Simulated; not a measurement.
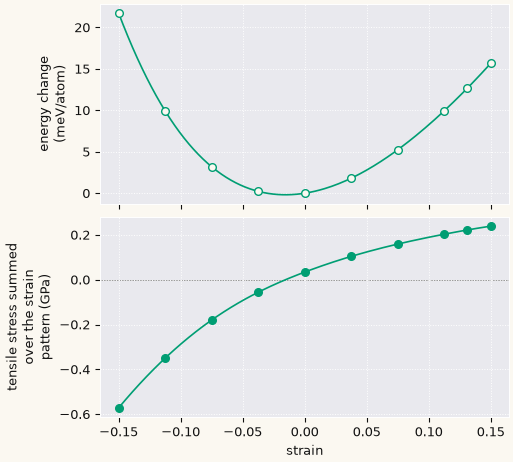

The plot gives the computed energy change and tensile stress summed over the strain pattern against strain for Cs, space group Im-3m (No. 229).

Cell as given: a = 5.235 Å, b = 5.235 Å, c = 5.235 Å, α = 109.47°, β = 109.47°, γ = 109.47°; 1 atom.

Method: homogeneous strain of a crystal along one Voigt pattern with engineering shear, fractional coordinates fixed, by plane-wave density functional theory with PAW datasets, free energies less that of the undisturbed cell; scalar-relativistic. Level: PBEsol, no spin polarisation.

- wave cutoff: 420 eV
- k mesh: 12×12×12
- occupations: Gaussian
- smearing width: 0.15 eV
- k shift: (0, 0, 0) (mesh steps)
- start: as given
- strain pattern: (0, 1, 0, 0, 0, 0) (xx yy zz yz xz xy with engineering shear)

The numbers behind the figure:

| strain | energy change (meV/atom) | tensile stress summed over the strain pattern (GPa) |
| --- | --- | --- |
| −0.1500 | 21.75 | −0.572 |
| −0.1125 | 9.94 | −0.350 |
| −0.0750 | 3.20 | −0.180 |
| −0.0375 | 0.23 | −0.056 |
| 0.0000 | 0.00 | 0.034 |
| 0.0375 | 1.81 | 0.104 |
| 0.0750 | 5.24 | 0.159 |
| 0.1125 | 9.94 | 0.203 |
| 0.1312 | 12.68 | 0.222 |
| 0.1500 | 15.67 | 0.239 |

Keep in mind: reference crystal is not relaxed.

Time and hardware: 10 of the runs behind this (PBEsol single point) took 3.4 to 11 s of wall time each (median 8.2 s), on one thread of Arm Neoverse V2. Launch command: `dft run input.yaml --threads 1 --pin off --max-ram 2560MiB --backend cpu --events-out ev --progress --plain --runs-dir out`. The hosts were shared, so the times are rough. The program was a development build.
